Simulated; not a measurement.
## Electronic structure of I in real space

The calculation's input:

```
crystal:
  lattice:
    - [3.7446047632, -2.1913727851, 0.4359811545]
    - [3.7446047632, 2.1913727851, 0.4359811545]
    - [-1.1757709186, 0.0, 9.5681013223]
  atoms:
    - { symbol: I, position: [0.8265435008, 0.6732588245, 0.122758823] }
    - { symbol: I, position: [0.3267411755, 0.1734564992, 0.377241177] }
    - { symbol: I, position: [0.1734564992, 0.3267411755, 0.877241177] }
    - { symbol: I, position: [0.6732588245, 0.8265435008, 0.622758823] }
basis:
  ecutwfc: 420
kpoints:
  mp_grid: { grid: [8, 8, 4] }
hamiltonian:
  xc: pbesol
scf:
  occupations: { method: gaussian, width: 0.02 }
output:
  forces: true
  stress: true
  eigenvalues: true
  write_density: true
  write_potential: true
  elf: true
  volumetric_format: npy
relax:
  adjacent_minimum: "off"
  f_tol: 0.01
  max_steps: 60
  cell: { stress_tol: 0.1 }
```

Launched as:

```sh
dft run input.yaml --threads 1 --pin off --max-ram 2560MiB --backend cpu --events-out ev --progress --plain --runs-dir out
```

Below, planes, directions and counts refer to the conventional cell (a = 7.54 Å, b = 4.38 Å, c = 9.64 Å, α = 90.00°, β = 90.36°, γ = 90.00°).

Space group C2/c.

Method: DFT PBEsol, scalar-relativistic, plane waves, PAW.

In a PAW calculation such maps are meaningful between the atoms, not at the nuclei.

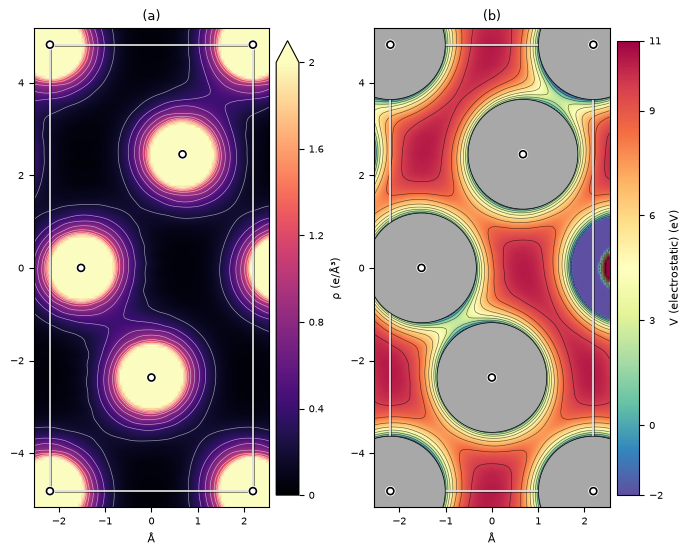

Figure 1. (a) valence electron density; (b) electrostatic potential (local pseudopotential plus Hartree) felt by an electron on the (100) plane of the conventional cell. Circles mark the nuclei in the plane (I). Grey discs cover the atomic cores in the potential map.

Read the bonding off the picture.

Answer.
- The plane passes through I nuclei.
- I–I (2.81 Å): ρ is about 0.42 e/Å³ halfway.
- Between the atoms the lowest density in this plane is 0.03 e/Å³.
- Outside the cores the potential energy rises away from the atoms and is highest about 2.2 Å from the nearest atoms; its zero is arbitrary.

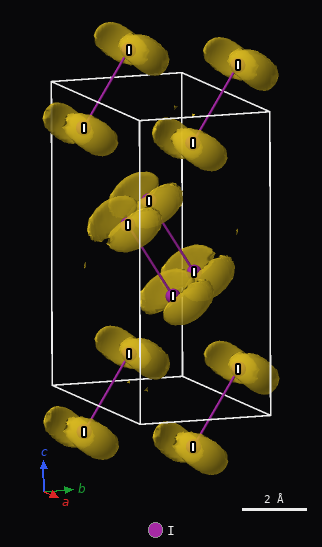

Figure 2. Isosurface of the ELF at 0.8 (yellow), seen slightly off an axis. Only the valence region is drawn (cores and ρ < 0.01 e/Å³ removed). Sticks mark near contacts.

Where are the electrons localised?

Answer. The surface consists of 16 lobes on I, pointing away from the bonds (lone pairs, which may merge into one lobe), counted in one cell of 8 atoms. Any copies at cell faces, edges or corners count once. Profiles from the grid: I–I (2.81 Å): the ELF reaches about 0.60 near the midpoint.

Metal or insulator at this level of theory?

Answer. It is gapped, with a Kohn–Sham gap of 0.79 eV on the k-point mesh, an upper bound to the gap of this method.

The PBEsol cell relaxation behind this (4 atoms in its input) took 58 s on one thread of Arm Neoverse V2, with a peak memory of 0.62 GiB. The host was shared with other jobs. The program was a development build.
